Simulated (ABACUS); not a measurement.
**A series of single points on Ag**

System: Ag (Fm-3m, 1 atom in the cell).
Method: Kohn-Sham DFT of a periodic cell, PBE, PseudoDojo NC SR 0.4.1 PBE standard, no spin polarisation (ABACUS 3.10.1).

The 7 runs differ only in the geometry, by an even scaling of the cell at fixed fractional positions. The structure derives from an entry of the Crystallography Open Database.

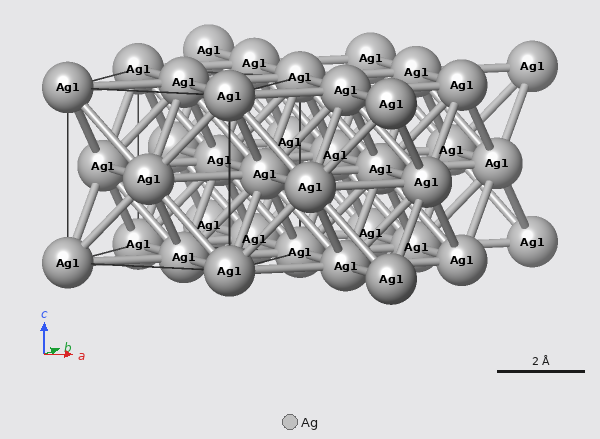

Figure 1. The structure of run 4 (ball-and-stick view of the cell 4 times as large as that of the calculation, set on its symmetry axes, repeated 2 × 2 × 1, seen slightly off an axis; atoms are numbered from 1 in the order of the input).

**Input of run 4**
```
INPUT_PARAMETERS
suffix              Ag
calculation         scf
basis_type          lcao
pseudo_dir          ./
orbital_dir         ./
symmetry            1
dft_functional      pbe
ecutwfc             100
pseudo_rcut         10
nspin               1
nbands              14
ks_solver           genelpa
smearing_method     fd
smearing_sigma      0.00367493
scf_thr             1e-07
scf_nmax            100
mixing_type         broyden
mixing_beta         0.7
cal_force           1
cal_stress          1
out_mul             1
```

**File STRU of run 4**
```
ATOMIC_SPECIES
Ag 107.8682 Ag.upf

NUMERICAL_ORBITAL
Ag_confined-atom_7au_3s2p2d1f.orb

LATTICE_CONSTANT
1.8897261246

LATTICE_VECTORS
0.0000000000 2.0427500000 2.0427500000
2.0427500000 0.0000000000 2.0427500000
2.0427500000 2.0427500000 0.0000000000

ATOMIC_POSITIONS
Direct

Ag
0.0
1
0.0000000000 0.0000000000 0.0000000000 1 1 1
```

**File KPT of run 4**
```
K_POINTS
0
Gamma
11 11 11 0 0 0
```

Command:
```bash
OMP_NUM_THREADS=1 mpirun -np 4 abacus > log
```

Lattice vectors (Å) and fractional positions of run 4:
```
   0.000000    2.042750    2.042750
   2.042750    0.000000    2.042750
   2.042750    2.042750    0.000000
Ag  0.000000  0.000000  0.000000
```

Run 3 differs from it as follows:
```diff
-0.0000000000 2.0427500000 2.0427500000
-2.0427500000 0.0000000000 2.0427500000
-2.0427500000 2.0427500000 0.0000000000
+0.0000000000 2.0290398554 2.0290398554
+2.0290398554 0.0000000000 2.0290398554
+2.0290398554 2.0290398554 0.0000000000
```

**Results, with one run withheld**

```csv
run,volume per atom (Å³),"free energy per atom, from the lowest run given (meV)",pressure (GPa)
1,16.025,72.23,13.87
2,16.366,46.35,10.58
3,16.707,?,?
4,17.048,13.29,5.17
5,17.389,4.68,2.97
6,17.730,0.54,1.04
7,18.071,0.00,−0.65
```

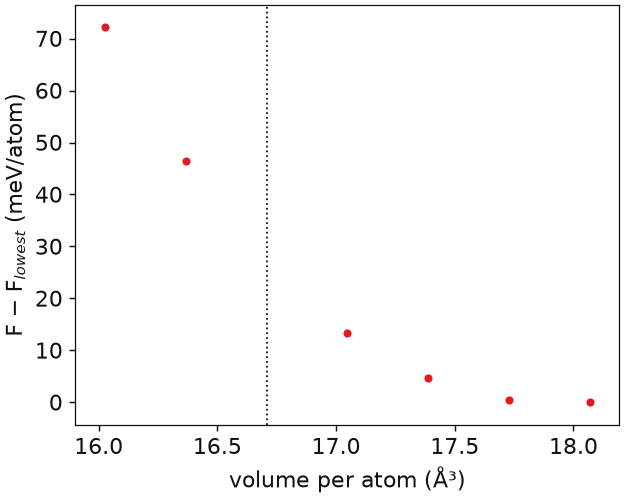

Figure 2. Free energy per atom of the runs given; the dotted line marks run 3.

What should run 3 give?

A cubic polynomial in V^(−2/3) (the Birch–Murnaghan form), fitted to the 6 runs given, misses them by at most 0.07 meV per atom. With x = V^(−2/3) − 0.15078 Å⁻², it reads F = 12.318 + 5252.2 x + 5.6957e+05 x² + 4.057e+06 x³ (meV per atom). At run 3 it gives 26.95 meV per atom, and the run itself gives 26.98. The slope of the fit gives a pressure −dF/dV of 7.69 GPa there, and the run prints 7.70 GPa. The fit has its minimum at 17.941 Å³ per atom, where V d²F/dV² gives 86.3 GPa: the bulk modulus at this level, since symmetry fixes the shape and the positions.

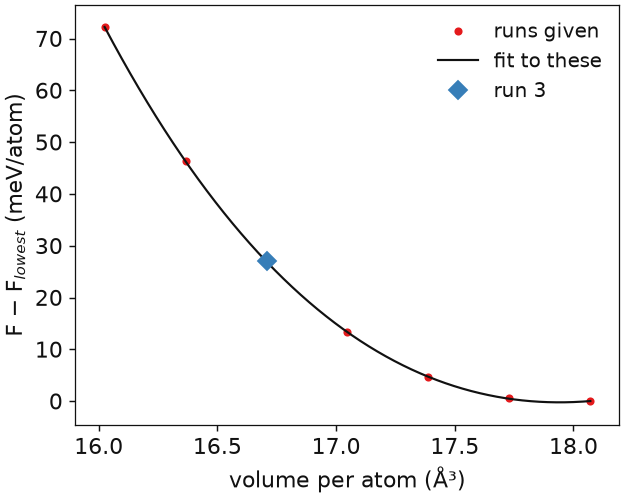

Figure 3. The fit and the withheld run.

**Some lines of the output (run 3)**
```
[...]
                             Volume (A^3) = 16.7071
 E_Fermi        1.3605590743         18.5113558756
 E_Fermi        1.3255192995         18.0346152817
 E_Fermi        1.3351959527         18.1662729026
 E_Fermi        1.3345085861         18.1569208010
 E_Fermi        1.3343639481         18.1549528999
 E_Fermi        1.3343954334         18.1553812794
 E_Fermi        1.3343942817         18.1553656097
 E_KS(sigma->0) -310.0335882641      -4218.2233717772
 E_Fermi        1.3343941918         18.1553643859
 final etot is -4218.2246176 eV
 EFERMI = 18.155364386 eV
 TOTAL-PRESSURE: 77.022612 KBAR
 !FINAL_ETOT_IS -4218.2246176400840341 eV
```

Notes: Points of doubt noted for this run: home made orbitals.

Wall-clock times: PBE single point, 3.5 s; PBE equation of state (6 runs), 3.4 to 3.8 s each. They ran on 4 MPI ranks of AMD EPYC 7B13 (Zen 3). The times give a sense of scale, and aren't a controlled comparison. The hosts were shared with other jobs.
